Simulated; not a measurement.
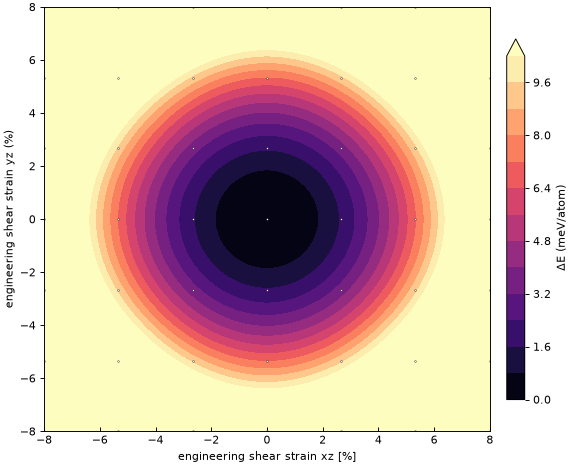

HgPt (P4/mmm, No. 123; 2 atoms in the cell). The energy is mapped over two homogeneous strains (x along [1 0 0], y along [0 1 0], z along [0 0 1] of the conventional cell). First axis: engineering shear strain xz. Second axis: engineering shear strain yz. Nothing is relaxed (symmetry fixes all fractional coordinates). Grid: 7 × 7 points; 10 points were computed and 39 follow by symmetry. Points are written as (first, second). Energies are in meV/atom, from the lowest grid point. All numbers below come from an electronic-structure code, DFT LDA, scalar-relativistic, plane waves, PAW. Settings: cutoff 420 eV, k-mesh 16×16×12 in the order of the run's cell vectors, gaussian smearing 0.15 eV, no spin polarisation.

Drawn: filled contours, dots at the grid points, one colour for all values above the top of the scale. Between grid points the surface is interpolated.

Where is the minimum, and how stiff is the crystal against these two strains (in GPa)?

The interpolated minimum is at 0.0 % and 0.0 %. Divided by the cell volume of 33.5 Å³, the second derivatives of the energy there are about 43 GPa along the first strain and 43 GPa along the second, with a cross term of about 0 GPa (clamped ions). Round the minimum the contours are nearly round: the two directions are equally stiff and uncoupled.

The run behind this (2 atoms in its input) took 4.7 min of wall time on one thread of Arm Neoverse V2. The command was `dft run input.yaml --threads 1 --pin off --max-ram 2048MiB --backend cpu --events-out ev --progress --plain --runs-dir out`. The host was shared with other jobs. The program was a development build.
